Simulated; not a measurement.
**Run report: TiCo3, single-point calculation**

TiCo3 (Pm-3m, 4 atoms in the cell), computed with DFT PBEsol, scalar-relativistic, plane waves, PAW, spin-polarised.

The structure derives from an entry of the Crystallography Open Database. Figures and captions count atoms from 1; the log counts them from 0 in places.

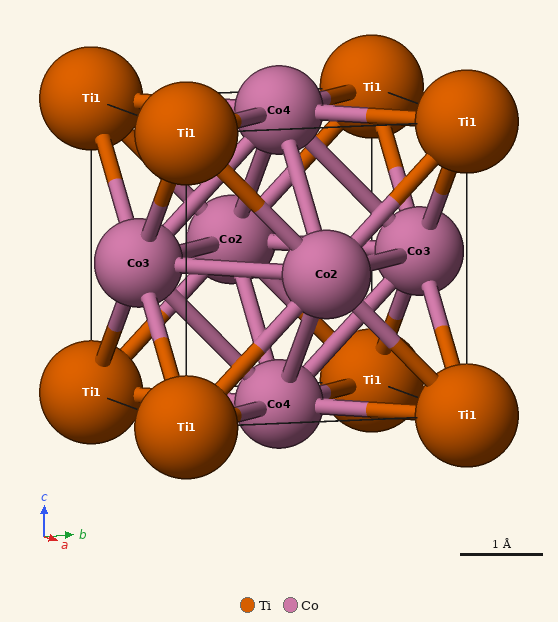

*The input geometry (ball-and-stick view of the cell of the calculation, seen slightly off an axis; atoms are numbered from 1 in the order of the input). An atom can appear more than once, as a periodic image.*

Near neighbours in the periodic cell (some may lie outside the picture): Ti has 12 Co at 2.56 Å; Co has 8 Co at 2.56 Å and 4 Ti at 2.56 Å.

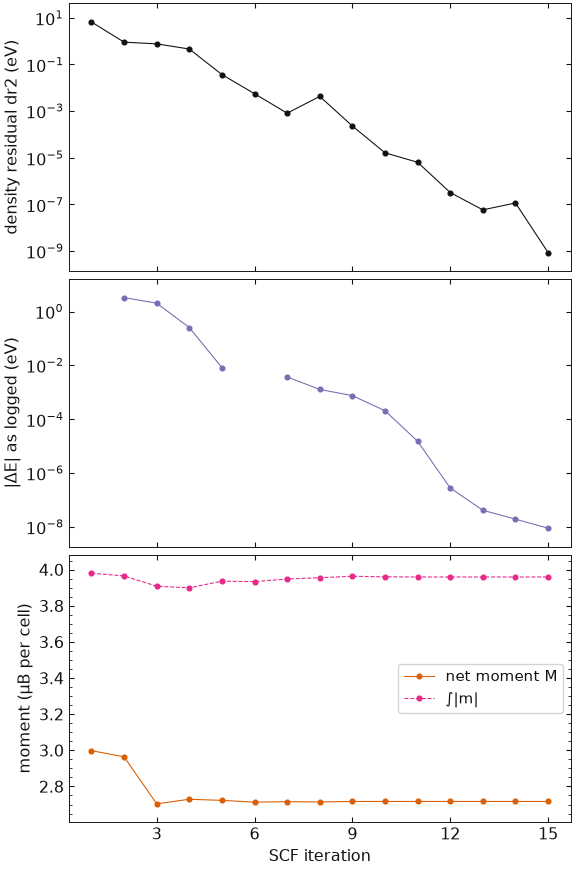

*Convergence of the self-consistent field: density residual dr2, size of the energy change and magnetic moment against the SCF iteration.*

The residual comes down, with one marked jump up, by a factor of about 5, at step 8. The net moment goes from 3.0 to 2.7 μB per cell.

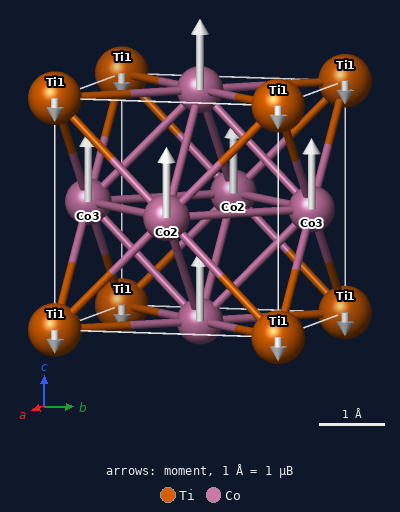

*Magnetic moments of the sites as white arrows (ball-and-stick view of the cell of the calculation, seen slightly off an axis; atoms are numbered from 1 in the order of the input); small moments hardly show. The run is collinear, so the axis drawn is arbitrary.*

Site moments: all 3 Co atoms (1.11 μB); Ti1 (−0.38 μB). They are counted near the atoms and needn't add up to the moment of the cell.

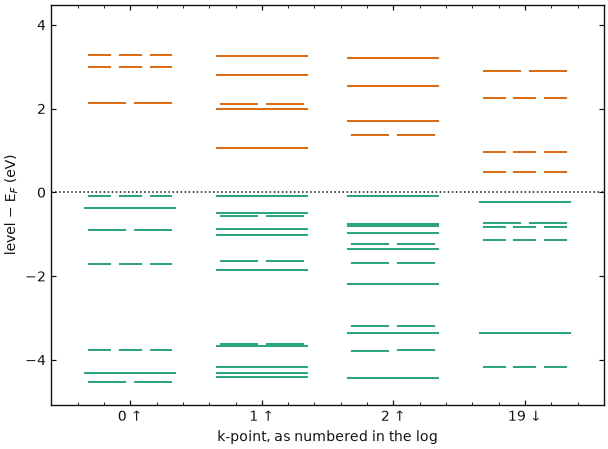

*Kohn–Sham levels near the Fermi level (dotted) at the few k-points that the log prints; levels within 0.02 eV of each other stand side by side.*

The system is metallic on the full mesh.

The input that produced these results follows, with the program's output.

**Input**
```yaml
crystal:
  lattice:
    - [3.614, 0.0, 0.0]
    - [0.0, 3.614, 0.0]
    - [0.0, 0.0, 3.614]
  atoms:
    - { symbol: Ti, position: [0.0, 0.0, 0.0] }
    - { symbol: Co, position: [0.0, 0.5, 0.5], spin: 3.0 }
    - { symbol: Co, position: [0.5, 0.0, 0.5], spin: 3.0 }
    - { symbol: Co, position: [0.5, 0.5, 0.0], spin: 3.0 }
basis:
  ecutwfc: 420
kpoints:
  mp_grid: { grid: [6, 6, 6] }
hamiltonian:
  xc: pbesol
scf:
  occupations: { method: gaussian, width: 0.1 }
output:
  forces: true
  stress: true
  eigenvalues: true
  populations: true
magnetization:
  spin_polarized: true
```

Launch command:
```bash
dft run input.yaml --threads 1 --pin off --max-ram 2560MiB --backend cpu --events-out ev --progress --plain --runs-dir out
```

**What the program printed**
```
Engine: dft, x86_64-unknown-linux-gnu
Pseudopotentials: kind: paw
Pseudopotential: Ti, paw, valence charge 12, recommended cutoff 420 eV (normal), Ti.paw
Pseudopotential: Co, paw, valence charge 17, recommended cutoff 420 eV (normal), Co.paw
Functional definition: PBEsol
  exchange = pbesol_x
  correlation = pbesol_c
Crystal: 4 atoms, lattice volume = 47.202 Å³
Basis set: ecut = 420 eV, 925 PW (Γ), exchange–correlation on 50×50×50 points (8 copies of the dense FFT grid, shifted against one another)
Bands: 44, of which v1, the nominal top of the filled ones, is band 32 counted from 1 (31 counted from 0)
Symmetry: 48 space group operations
Space group: Pm-3m (ITA 221), of the structure as read, at distance tolerance 3.6e-5 Å
Magnetic group: BNS 221.92 (UNI 1594), of the structure as read, at distance tolerance 3.6e-5 Å
k-points: 20 of 216
Non-local potential: Ti, projectors of the file, l = 0: 3, l = 1: 2, l = 2: 3, l = 3: 1
Non-local potential: Co, projectors of the file, l = 0: 3, l = 1: 2, l = 2: 3, l = 3: 1
PAW form: soft (Blöchl's): semilocal exchange-correlation on the pseudo side does not see the compensation charge
PAW frozen core: Ti, regenerated for the run's functional, and the local potential with it (the file was generated under x = pbe(κ = 0.804, μ = 0.2195149727645171), c = pbe(β = 0.06672455060314922))
PAW frozen core: Co, regenerated for the run's functional, and the local potential with it (the file was generated under x = pbe(κ = 0.804, μ = 0.2195149727645171), c = pbe(β = 0.06672455060314922))
PAW one-centre angular grid: Ti, 590 points (default); XC on 64 Gauss nodes
PAW one-centre angular grid: Co, 590 points (default); XC on 64 Gauss nodes
Initial density: superposition of atomic densities (chi_scale 0.1, normalization cell)
Starting moments: Σ|m| = 9 μB on 3 of 4 sites
Initial wavefunctions: pseudopotential atomic-orbital guess
Functional: x = pbesol(κ = 0.804, μ = 0.12345679012345678), c = pbesol(β = 0.046)
SCF iter   1: F=—  HF=-17755.495553 eV  |F-HF|=—  |Δ(HF+E_count)|=         —  Δρ=2.66e-1 (↑2.66e-1 ↓1.28e-1)  dr2=6.58e0  dr2_m=1.64e1  M=2.998 μB ∫|m|=3.980 μB  β_m=0.30  ethr=3.10e-3  ⟨swp⟩=5.8  Hψ=5639  notcnv=0  defer=16
Mixer restart at iter 1: flushing history
preconditioner: auto → Kerker (q_TF=auto, 2.863 Å⁻¹)  [metal: Δε(μ)=0.057 eV  Ē_g=12.178 eV  σ=0.100 eV  W_gap=0.29  n_scr=18 (ndim 8)  ℏωp=32.9 eV  f_vac=0.000  D(μ)=4.29/eV (n_scr^D=56)]
spin=Collinear: Kerker preconditioning applied to the charge; magnetization (m = ρ↑ − ρ↓) channel mixes plain (no charge-response kernel on spin).
SCF iter   2: F=—  HF=-17752.195947 eV  |F-HF|=—  |Δ(HF+E_count)|=    3.30e0  Δρ=1.41e-1 (↑1.41e-1 ↓1.34e-1)  dr2=8.97e-1  dr2_m=7.95e0  M=2.964 μB ∫|m|=3.965 μB  β_m=0.53  ethr=3.10e-3  ⟨swp⟩=2.0  Hψ=2981  notcnv=0  defer=166
SCF iter   3: F=—  HF=-17754.232059 eV  |F-HF|=—  |Δ(HF+E_count)|=    2.04e0  Δρ=7.13e-2 (↑7.13e-2 ↓2.42e-2)  dr2=7.58e-1  dr2_m=8.55e-1  M=2.704 μB ∫|m|=3.908 μB  β_m=0.53  ethr=1.42e-3  ⟨swp⟩=3.1  Hψ=3684  notcnv=0  defer=169
SCF iter   4: F=—  HF=-17753.976982 eV  |F-HF|=—  |Δ(HF+E_count)|=   2.55e-1  Δρ=1.62e-2 (↑1.45e-2 ↓1.62e-2)  dr2=4.56e-1  dr2_m=1.36e-3  M=2.729 μB ∫|m|=3.899 μB  β_m=0.69  ethr=1.20e-3  ⟨swp⟩=2.2  Hψ=2876  notcnv=0  defer=168
SCF iter   5: F=—  HF=-17753.968666 eV  |F-HF|=—  |Δ(HF+E_count)|=   8.32e-3  Δρ=5.26e-3 (↑5.26e-3 ↓5.09e-3)  dr2=3.67e-2  dr2_m=6.74e-4  M=2.723 μB ∫|m|=3.936 μB  β_m=0.63  ethr=7.24e-4  ⟨swp⟩=2.0  Hψ=2168  notcnv=0  defer=168
SCF iter   6: F=—  HF=-17753.957501 eV  |F-HF|=—  |Δ(HF+E_count)|=         —  Δρ=3.21e-3 (↑3.21e-3 ↓2.75e-3)  dr2=5.56e-3  dr2_m=1.74e-4  M=2.713 μB ∫|m|=3.933 μB  β_m=0.63  ethr=5.82e-5  ⟨swp⟩=2.1  Hψ=2973  notcnv=0  defer=168
Mixer restart at iter 6: flushing history
SCF iter   7: F=—  HF=-17753.961234 eV  |F-HF|=—  |Δ(HF+E_count)|=   3.73e-3  Δρ=1.30e-3 (↑5.53e-4 ↓1.30e-3)  dr2=8.14e-4  dr2_m=9.95e-5  M=2.716 μB ∫|m|=3.948 μB  β_m=0.79  ethr=8.82e-6  ⟨swp⟩=2.0  Hψ=2693  notcnv=0  defer=168
SCF iter   8: F=—  HF=-17753.962516 eV  |F-HF|=—  |Δ(HF+E_count)|=   1.28e-3  Δρ=1.89e-3 (↑1.80e-3 ↓1.89e-3)  dr2=4.26e-3  dr2_m=7.86e-6  M=2.714 μB ∫|m|=3.955 μB  β_m=0.75  ethr=1.29e-6  ⟨swp⟩=2.0  Hψ=2978  notcnv=0  defer=168
SCF iter   9: F=—  HF=-17753.961763 eV  |F-HF|=—  |Δ(HF+E_count)|=   7.53e-4  Δρ=7.78e-4 (↑7.78e-4 ↓4.73e-4)  dr2=2.30e-4  dr2_m=1.66e-5  M=2.717 μB ∫|m|=3.963 μB  β_m=0.80  ethr=1.29e-6  ⟨swp⟩=2.0  Hψ=3030  notcnv=0  defer=168
SCF iter  10: F=—  HF=-17753.961971 eV  |F-HF|=—  |Δ(HF+E_count)|=   2.08e-4  Δρ=2.06e-4 (↑2.06e-4 ↓9.66e-5)  dr2=1.63e-5  dr2_m=1.71e-6  M=2.717 μB ∫|m|=3.960 μB  β_m=0.90  ethr=3.66e-7  ⟨swp⟩=2.0  Hψ=3027  notcnv=0  defer=168
SCF iter  11: F=—  HF=-17753.961986 eV  |F-HF|=—  |Δ(HF+E_count)|=   1.53e-5  Δρ=7.35e-5 (↑7.35e-5 ↓5.87e-5)  dr2=6.43e-6  dr2_m=7.04e-8  M=2.717 μB ∫|m|=3.959 μB  β_m=0.95  ethr=2.59e-8  ⟨swp⟩=2.0  Hψ=2457  notcnv=0  defer=168
SCF iter  12: F=—  HF=-17753.961986 eV  |F-HF|=—  |Δ(HF+E_count)|=   2.80e-7  Δρ=2.04e-5 (↑2.04e-5 ↓1.26e-5)  dr2=3.24e-7  dr2_m=7.29e-9  M=2.717 μB ∫|m|=3.959 μB  β_m=0.97  ethr=1.02e-8  ⟨swp⟩=2.5  Hψ=2442  notcnv=0  defer=168
SCF iter  13: F=—  HF=-17753.961986 eV  |F-HF|=—  |Δ(HF+E_count)|=   4.18e-8  Δρ=8.02e-6 (↑2.66e-6 ↓8.02e-6)  dr2=5.88e-8  dr2_m=5.18e-9  M=2.717 μB ∫|m|=3.959 μB  β_m=0.99  ethr=5.14e-10  ⟨swp⟩=2.2  Hψ=2473  notcnv=0  defer=168
SCF iter  14: F=—  HF=-17753.961986 eV  |F-HF|=—  |Δ(HF+E_count)|=   1.95e-8  Δρ=8.45e-6 (↑6.36e-6 ↓8.45e-6)  dr2=1.16e-7  dr2_m=5.95e-10  M=2.717 μB ∫|m|=3.959 μB  β_m=0.99  ethr=9.33e-11  ⟨swp⟩=1.7  Hψ=1832  notcnv=0  defer=168
SCF iter  15: F=-17753.961986 eV  HF=-17753.961986 eV  |F-HF|=7.57e-10  |Δ(HF+E_count)|=   9.04e-9  Δρ=7.69e-7 (↑7.03e-7 ↓7.69e-7)  dr2=8.74e-10  dr2_m=1.86e-12  M=2.717 μB ∫|m|=3.959 μB  ethr=9.33e-11  ⟨swp⟩=7.2  Hψ=5836  notcnv=0
SCF 1 converged in 15 iterations: F = -17753.961986 eV  dr2 = 8.74e-10
  greatest PAW one-centre occupation: 1.001 electrons in one spin orbital (limit 2), on the Co atom at site 2 (counted from 0), in its partial waves of l = 1
SCF converged after 15 iterations
Magnetization: 2.7166 μB (32.8583 up, 30.1417 down)
Absolute magnetization: 3.9596 μB (∫|ρ↑−ρ↓|, with the PAW one-centre terms)
Spin contamination: 0.1540 ħ² per cell (⟨S²⟩ above its minimum at these occupations)
Per-site moments (μB) at R_I (Å): [(-0.3758510879345992, 1.0541371117233753), (1.1072913974619483, 1.0541371117233753), (1.1072913974619487, 1.0541371117233753), (1.1072913974619483, 1.0541371117233753)]
Free energy (F): -17753.961986 eV
Harris-Foulkes:  -17753.961986 eV  (|F-HF|=7.57e-10)
Internal energy: -17753.939821 eV  (E = F + TS)
E sigma→0 (E₀):  -17753.950903 eV
Entropy (-TS):   -0.022166 eV (-5.541 meV/atom)
Fermi energy:    17.518206 eV
--- Per-component energies (eV) ---
  E_band       = -881.088035
  E_kinetic    = 1639.650436
  E_local      = -9632.571178  (includes V_loc(G=0)·N_el)
  E_nonlocal   = 1373.231220
  E_hartree    = 4054.330428
  E_xc         = -571.771252
  E_vxc        = -737.464132  (∫ρ·V_xc dr)
  E_paw        = -5470.100905  (= ΣΔE_a)
  E_vpaw       = -1632.598141  (= ΣTr[D̂ρ^β])
  E_aug_tail   = 0.000310  (compensation charges beyond the density's cutoff)
  E_ewald      = -9147.413523
  E_core_change = 0.704642  (= ΣΔE_core)
  E_smearing   = -0.022166  (= −TS)
  E_closure    = 0.000000  (closes the sum)
  Σ components = -17753.961986   (vs F -17753.961986, Δ=0.00e0)
--- Forces (eV/Å), atoms counted from 1 ---
  atom   1  Ti    -0.00000000     0.00000000    -0.00000000
  atom   2  Co     0.00000000    -0.00000000    -0.00000000
  atom   3  Co     0.00000000    -0.00000000    -0.00000000
  atom   4  Co     0.00000000    -0.00000000     0.00000000
  max |Σ_I F_I| component: 3.81e-28 eV/Å
--- Stress (GPa, compression-positive) ---
      -10.202578       0.000000      -0.000000
       -0.000000     -10.202578       0.000000
        0.000000       0.000000     -10.202578
  P = ⅓ Tr σ = -10.2026 GPa (-102.026 kbar)
--- Band table (eV; the first three rows and the last of 40) ---
  k-point 0 ↑: bands = ["-77.6165", "-77.5775", "-77.5775", "-41.1346", "-41.1346", "-41.1346", "-40.9340", "-40.9340", "-40.9340", "-40.9208", "-40.9208", "-40.9208", "-38.6190", "-14.9866", "-14.9866", "-14.9866", "9.4347", "12.9899", "12.9899", "13.2032", "13.7466", "13.7466", "13.7466", "15.8007", "15.8007", "15.8007", "16.6273", "16.6273", "17.1499", "17.4421", "17.4421", "17.4421", "19.6542", "19.6542", "20.5063", "20.5063", "20.5063", "20.8040", "20.8040", "20.8040", "28.3297", "28.4218", "28.4218", "30.7511"]
  k-point 1 ↑: bands = ["-77.6141", "-77.5798", "-77.5775", "-41.1302", "-41.1302", "-41.1271", "-40.9360", "-40.9360", "-40.9345", "-40.9314", "-40.9232", "-40.9232", "-38.6158", "-15.0016", "-14.9872", "-14.9872", "9.7957", "13.1006", "13.2075", "13.3482", "13.8615", "13.8900", "13.8900", "15.6694", "15.8855", "15.8855", "16.4943", "16.6432", "16.9634", "16.9634", "17.0191", "17.4424", "18.5723", "19.5157", "19.6274", "19.6274", "20.3131", "20.7796", "22.1847", "22.1847", "28.2449", "28.2723", "30.0187", "30.2514"]
  k-point 2 ↑: bands = ["-77.6081", "-77.5857", "-77.5775", "-41.1208", "-41.1208", "-41.1091", "-40.9555", "-40.9427", "-40.9427", "-40.9355", "-40.9258", "-40.9258", "-38.6093", "-15.0314", "-14.9884", "-14.9884", "10.8062", "13.0907", "13.7347", "13.7447", "14.1657", "14.3154", "14.3154", "15.3313", "15.8403", "15.8403", "16.1541", "16.2822", "16.2822", "16.5525", "16.7203", "16.7695", "17.4431", "18.8909", "18.8909", "19.2334", "20.0613", "20.7326", "24.1352", "24.1352", "27.8871", "27.9319", "28.6277", "28.6277"]
  k-point 19 ↓: bands = ["-76.2700", "-76.2700", "-76.2700", "-39.8302", "-39.7997", "-39.7997", "-39.7997", "-39.6477", "-39.6477", "-39.6477", "-39.6082", "-39.6082", "-38.9691", "-15.3853", "-15.3853", "-15.3853", "13.3578", "13.3578", "13.3578", "14.1626", "16.3914", "16.3914", "16.3914", "16.6798", "16.6798", "16.6798", "16.7931", "16.7931", "17.2896", "18.0032", "18.0032", "18.0032", "18.4837", "18.4837", "18.4837", "19.7797", "19.7797", "19.7797", "20.4047", "20.4047", "25.4941", "25.4941", "25.4941", "26.6613"]
--- Löwdin populations: 4 sites ---
  site symbol       q [e]    m [muB]
     0     Ti     11.8782    -0.5011
     1     Co     16.7853     1.1141
     2     Co     16.7853     1.1141
     3     Co     16.7853     1.1141
  spilling = 0.012159 (of n_electrons = 63.000000)
```

**File populations.tsv**
```
# site	symbol	l	j	q_up	q_dn
# orbitals = lowdin
# n_electrons = 63.000000
# spilling = 0.012159
0	Ti	0_3S	-	0.965221	0.964166
0	Ti	0_4S	-	0.489680	0.486532
0	Ti	1_3P	-	2.995668	2.996128
0	Ti	2_3D	-	1.237963	1.742847
1	Co	0_3S	-	0.991573	0.991962
1	Co	0_4S	-	0.445540	0.462330
1	Co	1_3P	-	2.997684	2.997789
1	Co	2_3D	-	4.514900	3.383484
2	Co	0_3S	-	0.991573	0.991962
2	Co	0_4S	-	0.445540	0.462330
2	Co	1_3P	-	2.997684	2.997789
2	Co	2_3D	-	4.514900	3.383484
3	Co	0_3S	-	0.991573	0.991962
3	Co	0_4S	-	0.445540	0.462330
3	Co	1_3P	-	2.997684	2.997789
3	Co	2_3D	-	4.514900	3.383484
```

**Results in brief**

| quantity | value |
| --- | --- |
| outcome | converged |
| space group (tolerance 0.01 Å) | Pm-3m (221) |
| electrons treated | 63 |
| free energy | −17753.9620 eV |
| Fermi energy | 17.518 eV |
| gap on the k-point mesh | none (metallic) |
| net moment of the cell | 2.72 μB |
| integrated absolute moment | 3.96 μB |
| pressure | −10.20 GPa |
| largest force (length of the vector) | under 0.001 eV/Å |
| hardware | 1 thread of Intel Xeon @ 2.50GHz (Skylake/Cascade Lake), 192 GiB of memory available, shared host |
| wall time | 12 s |
| peak memory | 0.49 GiB |

**Notes**

The cell is under a tension of 10.2 GPa at this level, so it is not at its volume of zero pressure.
